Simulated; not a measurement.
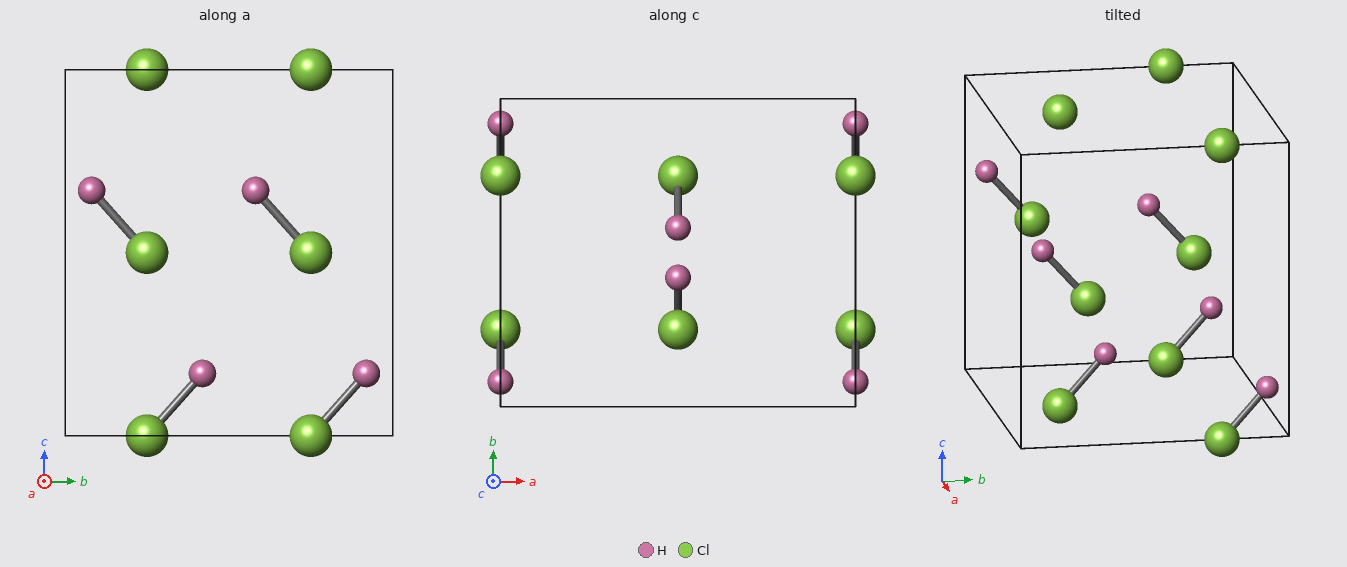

The figure gives a ball-and-stick picture of the atoms, viewed along the a axis, along the c axis and slightly off an axis. The edges of the conventional unit cell are marked.

Cell constants: a = 5.73 Å, b = 4.97 Å, c = 5.55 Å, α = 90.00°, β = 90.00°, γ = 90.00°.

Sticks mark Cl–H up to 1.63 Å (cut-off distances).

**What ratio of elements does the structure have?**

HCl. The cell holds 4 H, 4 Cl, counting shared atoms by their share.

**What are the crystal system and the lattice centring?**

Base-centred orthorhombic.

**Which of the 230 space groups is it?**

Cmc2_1 (No. 36), with H on 4a and Cl on 4a.

**How do the bonded atoms link up through the crystal?**

The bonds build separate HCl groups.

Source of the structure: a structure as deposited in the Crystallography Open Database. The cell was then strained or its atoms displaced on purpose. It went into a calculation with the program.

At this level of theory the cell isn't at rest (force components up to 0.9 eV/Å), so its distances can differ from those at equilibrium, the more so the softer the solid.

The PBE+D3(BJ) single point behind this (4 atoms in its input) took 7.2 s of wall time on one thread (processor not recorded). The program was a development build.
